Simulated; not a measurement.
# TaS2 (R3m): reference runs

Aim: a first look at TaS2 with PBE, on the cell as given and on a disturbed one.

Program: an electronic-structure code. These are calculated values, not measurements. Logs are shortened: lines on timing, memory, paths and dates and some standing lists are left out, and cuts for length are marked.

## (1) The structure

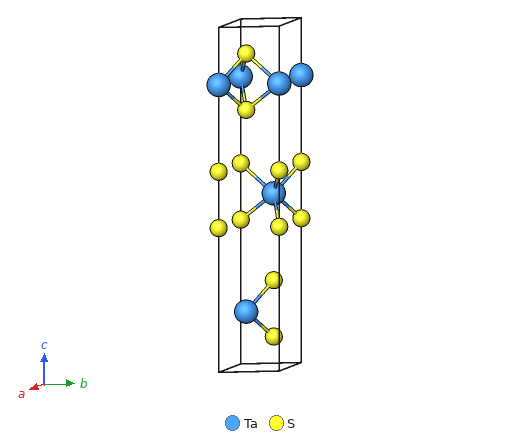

The structure, seen slightly off an axis (tantalum blue, sulfur yellow).

Measurements of this composition are mostly on another form, of space group No. 194.

## (2) Single point, PBE

Input file input.yaml:

```yaml
crystal:
  lattice:
    - [1.6688130158, 0.9634896439, 6.328413583]
    - [-1.6688130158, 0.9634896439, 6.328413583]
    - [0.0, -1.9269792878, 6.328413583]
  atoms:
    - { symbol: Ta, position: [0.16674899, 0.16674899, 0.16674899] }
    - { symbol: S, position: [0.41844593, 0.41844593, 0.41844593] }
    - { symbol: S, position: [0.58180508, 0.58180508, 0.58180508] }
kpoints:
  mp_grid: { grid: [9, 9, 9] }
scf:
  occupations: { method: fermi_dirac, width: 0.05 }
hamiltonian:
  xc: pbe
  pseudopotentials: { kind: all_electron, lapw: { basis_error: 0.001 } }
output:
  forces: true
  stress: true
  eigenvalues: true
  populations: true
```

Potentials or basis: all-electron LAPW, scalar-relativistic.

On the command line:

```sh
$ dft run input.yaml --threads 2 --pin off --max-ram 6144MiB --backend cpu --events-out ev --progress --plain --runs-dir out
```

Output:

```text
Warning: RAYON_NUM_THREADS=2 ignored (pool sized by the plan → 2); use --threads N
Ta: projections on atomic orbitals take those of the free atom 1s2 2s2 2p6 3s2 3p6 3d10 4s2 4p6 4d10 4f14 5s2 5p6 5d3 6s2, of charge +0.00 (hamiltonian.pseudopotentials.projection_atoms)
S: projections on atomic orbitals take those of the free atom 1s2 2s2 2p6 3s2 3p4, of charge +0.00 (hamiltonian.pseudopotentials.projection_atoms)
LAPW: plane waves up to 8.394 Å⁻¹, error target 1.0e-3 eV per atom; small_component_spin mean_spin; S in spheres of 1.056 Å, 14 of its electrons in bands, Dirac shells []; Ta in spheres of 1.417 Å, 43 of its electrons in bands, Dirac shells [] (how accurate: hamiltonian.pseudopotentials.lapw.basis_error, Limitations)
Engine: dft, x86_64-unknown-linux-gnu
Pseudopotentials: kind: all_electron
Pseudopotential: Ta, LAPW, valence charge 43, lapw/all_electron/scalar/gaussian/Ta, Koelling and Harmon's equation, gaussian nucleus
Pseudopotential: S, LAPW, valence charge 14, lapw/all_electron/scalar/gaussian/S, Koelling and Harmon's equation, gaussian nucleus
Functional definition: PBE
  parameter kappa = 0.804
  parameter beta = 0.06672455060314922
  exchange = pbe_x(kappa = kappa, mu = beta*pi^2/3)
  correlation = pbe_c(beta = beta)
Crystal: 3 atoms, lattice volume = 61.052 Å³
Basis set: ecut = 268.45782293033955 eV, 611 PW (Γ), FFT grids on a1−a3, a2−a3, a3, exchange–correlation at level 2
Bands: 43, of which v1, the nominal top of the filled ones, is band 36 counted from 1 (35 counted from 0)
Symmetry: 6 space group operations
Space group: R3m (ITA 160), of the structure as read, at distance tolerance 3.9e-5 Å
k-points: 85 of 729 (time reversal used)
Non-local potential: Ta, projectors of the file, none
Non-local potential: S, projectors of the file, none
Initial density: superposition of atomic densities (chi_scale 0.1, normalization cell, long waves kept (reshape's long-wave potential 0.33 eV rms))
Initial wavefunctions: plane waves of lowest kinetic energy (no species holds an atomic orbital)
Functional: x = pbe(κ = 0.804, μ = 0.2195149727645171), c = pbe(β = 0.06672455060314922)
iter 1 solved again at ethr=2.03e-3 eV; its pass at ethr=1.00e-1 eV (dr2=1.44e0 eV) is discarded
SCF iter   1: F=—  HF=-446298.211050 eV  |F-HF|=—  |Δ(HF+E_count)|=         —  Δρ=4.25e-2  dr2=1.44e0  ethr=2.03e-3  ⟨swp⟩=2.0  Hψ=23634  notcnv=0
preconditioner: auto → LDOS  [insulator: Δε(μ)=0.255 eV  Ē_g=16.773 eV  σ=0.050 eV  W_gap=0.50  n_scr=28 (ndim 8)  ℏωp=26.5 eV  f_vac=0.174  D(μ)=2.60/eV (n_scr^D=28)  ε∞_Penn≈3.5  β→1.0]
SCF iter   2: F=—  HF=-446297.804298 eV  |F-HF|=—  |Δ(HF+E_count)|=   4.07e-1  Δρ=2.14e-2  dr2=4.03e-1  ethr=2.03e-3  ⟨swp⟩=3.0  Hψ=11981  notcnv=0
SCF iter   3: F=—  HF=-446297.703739 eV  |F-HF|=—  |Δ(HF+E_count)|=   1.01e-1  Δρ=7.31e-3  dr2=4.74e-2  ethr=5.68e-4  ⟨swp⟩=3.0  Hψ=11979  notcnv=0
SCF iter   4: F=—  HF=-446297.645105 eV  |F-HF|=—  |Δ(HF+E_count)|=   5.86e-2  Δρ=4.18e-3  dr2=1.33e-2  ethr=6.68e-5  ⟨swp⟩=2.0  Hψ=10447  notcnv=0
SCF iter   5: F=—  HF=-446297.635224 eV  |F-HF|=—  |Δ(HF+E_count)|=         —  Δρ=1.35e-3  dr2=1.33e-3  ethr=1.88e-5  ⟨swp⟩=2.3  Hψ=10519  notcnv=0
the basis was enlarged: its passes take 4.0 MiB over the memory plan, 2 of 2 planned eigensolver slots
iter 6 solved again at ethr=1.12e-7 eV; its pass at ethr=1.88e-6 eV (dr2=7.96e-5 eV) is discarded
SCF iter   6: F=—  HF=-446297.634866 eV  |F-HF|=—  |Δ(HF+E_count)|=   3.58e-4  Δρ=3.15e-4  dr2=7.93e-5  ethr=1.12e-7  ⟨swp⟩=2.0  Hψ=17814  notcnv=0
SCF iter   7: F=—  HF=-446297.634857 eV  |F-HF|=—  |Δ(HF+E_count)|=   9.12e-6  Δρ=7.23e-5  dr2=2.77e-6  ethr=1.12e-7  ⟨swp⟩=2.0  Hψ=10352  notcnv=0
SCF iter   8: F=—  HF=-446297.634859 eV  |F-HF|=—  |Δ(HF+E_count)|=   1.25e-6  Δρ=1.47e-5  dr2=1.39e-7  ethr=3.90e-9  ⟨swp⟩=3.0  Hψ=10726  notcnv=0
SCF iter   9: F=-446297.634858 eV  HF=-446297.634858 eV  |F-HF|=2.62e-9  |Δ(HF+E_count)|=   4.46e-8  Δρ=6.22e-6  dr2=1.57e-8  ethr=1.96e-10  ⟨swp⟩=3.0  Hψ=10566  notcnv=0
SCF 1 converged in 9 iterations: F = -446297.634858 eV  dr2 = 1.57e-8
SCF converged after 9 iterations
Free energy (F): -446297.634858 eV
Harris-Foulkes:  -446297.634858 eV  (|F-HF|=2.62e-9)
Internal energy: -446297.615582 eV  (E = F + TS)
E sigma→0 (E₀):  -446297.625220 eV
Entropy (-TS):   -0.019276 eV (-6.425 meV/atom)
Fermi energy:    11.225055 eV
--- Per-component energies (eV) ---
  E_band       = -7069.707757
  E_kinetic    = 495758.750696
  E_xc         = -10019.745744
  E_electrostatic = -932036.620534  (all electrons and nuclei)
  E_smearing   = -0.019276  (= −TS)
  E_closure    = 0.000000  (closes the sum)
  E_atoms      = -446276.534439  (free atoms, spherical and without spin; not in F)
  Σ components = -446297.634858   (vs F -446297.634858, Δ=0.00e0)
  Basis errors (estimates in eV, not in F): energy 4.5e-4 per atom: plane waves 4.1e-4 (2.4e-4 summed), levels above the bands 1.1e-82, relativity 3.3e-8, radial functions 4.2e-5, core shells 1.7e-8; eigenvalues (radial functions only) 1.4e-6; not estimated: angular momenta, meshes, grids; target (lapw.basis_error) 1.0e-3; muffin-tin radii S 1.056 Å, Ta 1.417 Å
--- Forces (eV/Å), atoms counted from 1 ---
  atom   1  Ta     0.00000000     0.00000000    -0.00400414
  atom   2  S      0.00000000     0.00000000    -0.18492572
  atom   3  S      0.00000000    -0.00000000     0.18892901
  max |Σ_I F_I| component: 8.45e-7 eV/Å
--- Stress (GPa, compression-positive) ---
        0.910074       0.000000       0.000000
        0.000000       0.910074      -0.000000
        0.000000      -0.000000       2.563768
  P = ⅓ Tr σ = 1.4613 GPa (14.613 kbar)
--- Band table (eV; the first three rows and the last of 85) ---
  k-point 0: bands = ["-384.1294", "-384.1294", "-384.1128", "-205.6881", "-205.6881", "-205.6765", "-205.6689", "-205.6689", "-193.8325", "-193.8289", "-138.6168", "-138.6168", "-138.6130", "-138.6130", "-138.5838", "-138.5805", "-56.7232", "-23.2502", "-23.1337", "-23.1337", "-8.5893", "-8.5589", "-8.5571", "-8.5562", "-8.5562", "-8.5448", "-8.5448", "-2.8951", "-1.0888", "5.2471", "8.7446", "8.7446", "9.8605", "9.8605", "10.7283", "11.9866", "14.4424", "14.4424", "14.6629", "14.6629", "15.8213", "19.1715", "20.0091"]
  k-point 1: bands = ["-384.1294", "-384.1294", "-384.1128", "-205.6881", "-205.6881", "-205.6765", "-205.6689", "-205.6689", "-193.8325", "-193.8289", "-138.6168", "-138.6168", "-138.6130", "-138.6130", "-138.5839", "-138.5805", "-56.7216", "-23.2435", "-23.1693", "-23.1419", "-8.5870", "-8.5610", "-8.5580", "-8.5552", "-8.5547", "-8.5459", "-8.5450", "-2.7231", "-1.0504", "5.4639", "8.2506", "8.9000", "9.3324", "9.5927", "10.7705", "11.9168", "14.2744", "14.4983", "14.5567", "14.8023", "16.6547", "19.8820", "20.2441"]
  k-point 2: bands = ["-384.1294", "-384.1294", "-384.1128", "-205.6881", "-205.6881", "-205.6765", "-205.6689", "-205.6689", "-193.8325", "-193.8289", "-138.6168", "-138.6168", "-138.6130", "-138.6130", "-138.5839", "-138.5805", "-56.7176", "-23.2584", "-23.2265", "-23.1625", "-8.5813", "-8.5664", "-8.5596", "-8.5527", "-8.5516", "-8.5487", "-8.5455", "-2.2590", "-0.9467", "5.9906", "7.3017", "8.4040", "9.0452", "9.2925", "10.4947", "11.4312", "14.0634", "14.4331", "14.9568", "15.5041", "18.0970", "19.9315", "20.5696"]
  k-point 84: bands = ["-384.1294", "-384.1294", "-384.1128", "-205.6881", "-205.6881", "-205.6765", "-205.6689", "-205.6689", "-193.8325", "-193.8289", "-138.6168", "-138.6168", "-138.6130", "-138.6130", "-138.5838", "-138.5805", "-56.7216", "-23.2435", "-23.1693", "-23.1419", "-8.5870", "-8.5610", "-8.5580", "-8.5552", "-8.5547", "-8.5459", "-8.5450", "-2.5764", "-1.3155", "6.2668", "8.2280", "8.6109", "8.8781", "9.6296", "9.9320", "12.3640", "14.4186", "14.4494", "14.6660", "14.8740", "16.9314", "20.1632", "20.7027"]
--- Löwdin populations: 3 sites ---
  site symbol       q [e]
     0     Ta     72.4181
     1      S     16.1888
     2      S     16.1922
  spilling = 0.001913 (of n_electrons = 105.000000)
```

Wall time 57 s (2 threads of Intel Xeon at 2.70GHz, shared host); peak memory 0.59 GiB.

Results:

```
Free energy            : -446297.6349 eV
Pressure               : 1.5 GPa
Largest force          : 0.189 eV/Å
Band gap on the k mesh : none (metal or under the smearing width)
Loewdin charges        : Ta +0.58; S -0.19 e
```

Forces in eV/Å, atoms in the order of the input:
```
Ta   0.000  0.000 -0.004
S    0.000  0.000 -0.185
S    0.000  0.000  0.189
```

Levels at points of the mesh, in eV from the Fermi level:
| k point | band 33 | band 34 | band 35 | band 36 | band 37 | band 38 | band 39 | band 40 |
| --- | --- | --- | --- | --- | --- | --- | --- | --- |
| (0.00, 0.00, 0.00) | -1.36 | -1.36 | -0.50 | 0.76 | 3.22 | 3.22 | 3.44 | 3.44 |

Caveat: the atomic charges don't sum to the cell's charge; an odd number of electrons without spin polarisation forces a metal; a magnetic or distorted state may lie lower.

## (3) Single point, PBE (atoms moved at random, drawn with an rms of 0.05 Å)

input.yaml, as its differences from that of step 2:

```diff
@@ -6,5 +6,5 @@
   atoms:
-    - { symbol: Ta, position: [0.16674899, 0.16674899, 0.16674899] }
-    - { symbol: S, position: [0.41844593, 0.41844593, 0.41844593] }
-    - { symbol: S, position: [0.58180508, 0.58180508, 0.58180508] }
+    - { symbol: Ta, position: [0.16365, 0.166941, 0.169349] }
+    - { symbol: S, position: [0.432773, 0.4137, 0.410522] }
+    - { symbol: S, position: [0.579002, 0.569378, 0.59627] }
 kpoints:
```

Potentials or basis: all-electron LAPW, scalar-relativistic.

On the command line:

```sh
$ dft run input.yaml --threads 2 --pin off --max-ram 6144MiB --backend cpu --events-out ev --progress --plain --runs-dir out
```

Run time: 3.7 min. Hardware: 2 threads of Intel Xeon at 2.70GHz, shared host; peak memory 1.6 GiB.

It converged, with:

```
Free energy            : -446297.6172 eV
Pressure               : 2.2 GPa
Largest force          : 0.517 eV/Å
Band gap on the k mesh : none (metal or under the smearing width)
Loewdin charges        : Ta +0.58; S -0.18, -0.19 e
```

Forces on the atoms (eV/Å):
```
Ta   0.424 -0.036  0.102
S   -0.275 -0.188 -0.395
S   -0.149  0.224  0.293
```

Stress tensor (GPa, compression positive):
```
1.34 0.41 0.50
0.41 1.42 1.62
0.50 1.62 3.78
```

Levels at points of the mesh, in eV from the Fermi level:
```csv
k point,band 32,band 33,band 34,band 35,band 36,band 37,band 38,band 39,band 40,band 41
"(0.00, 0.00, 0.00)",-2.51,-1.53,-1.28,-0.50,0.78,3.05,3.30,3.41,3.53,4.62
```

Caveat: the atomic charges don't sum to the cell's charge; an odd number of electrons without spin polarisation forces a metal; a magnetic or distorted state may lie lower.
